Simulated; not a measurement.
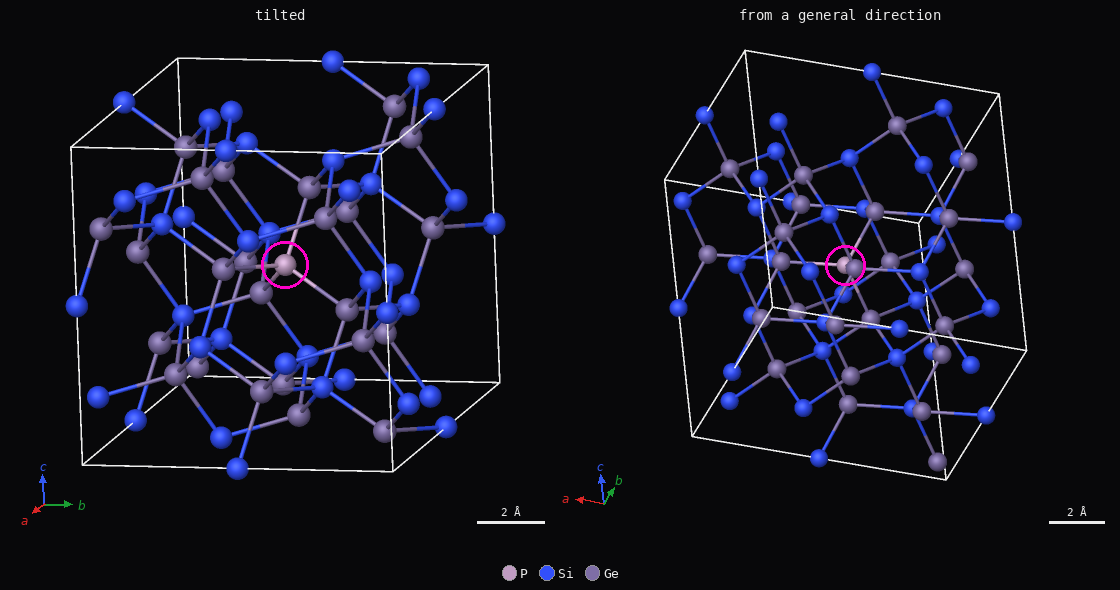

Ball-and-stick representation of a periodic structure, projected slightly off an axis and from a general direction. The lines enclose the supercell; boundary atoms appear with their images. The host is SiGe, in a cell of 48 sites, and the cell carries a charge of +1. A ring marks the defect's site.

Question: How does this supercell depart from the perfect host?

Answer: Phosphorus on a silicon site (a substitutional impurity). It is bonded to four Ge in a tetrahedral arrangement at about 2.4 Å.

The atoms were relaxed in the host's cell with DFT PBE, scalar-relativistic, plane waves, PAW.

Timing: the PBE relaxation behind this (48 atoms in its input) needed 84 s of wall time on 4 threads of Arm Neoverse V2, with a peak memory of 2.7 GiB. The machine was shared, so the time is rough. The program was a development build.
